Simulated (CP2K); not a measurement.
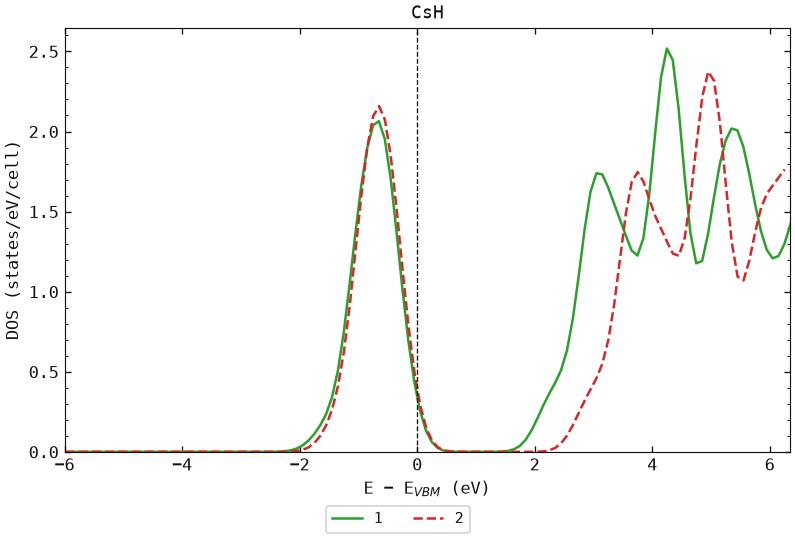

Total densities of states of rocksalt CsH, space group Fm-3m, 2 atoms in the primitive cell (cubic a = 6.376 Å), by two methods on the same cell. The DOS curves are built from the levels of the k mesh with Gaussians 0.55 eV wide, which also blur the band edges; ripples of that width can come from the mesh. Each is counted from its own valence-band top.

Q: Which curve is which? The methods: r2SCAN, LDA.

A: 1 is LDA; 2 is r2SCAN. LDA gives a gap of 1.94 eV and r2SCAN gives a gap of 2.60 eV.

Settings. LDA: GTH_POTENTIALS Cs GTH-PADE-q9, H GTH-PADE-q1; TZVP-MOLOPT-PBE-GTH basis, no spin polarisation, no spin-orbit coupling, 7×7×7 k mesh, Fermi-Dirac smearing of 0.01 eV (CP2K 2026.2). r2SCAN: POTENTIAL_UZH Cs GTH-SCAN-q9, H GTH-SCAN-q1; TZVP-MOLOPT-SCAN-GTH basis, no spin polarisation, no spin-orbit coupling, 7×7×7 k mesh, Fermi-Dirac smearing of 0.1 eV (CP2K 2026.2).

Gaps are the smallest over all k points computed. The mesh misses the band edges, which the band path finds closer together. The basis of atomic orbitals isn't converged, which shifts gaps and empty levels. Spin-orbit coupling is left out, which matters for Cs. LDA, GGA and most meta-GGA functionals understate gaps.

Wall time of the runs with 2 atoms in the input: LDA band structure, 19 s; r2SCAN band structure, 72 s. They ran on one thread of Arm Neoverse V2. Launch command: `OMP_NUM_THREADS=1 cp2k.psmp -i csh_bands.inp -o csh_bands.out`. The times give a sense of scale, and aren't a controlled comparison. The hosts were shared with other jobs.
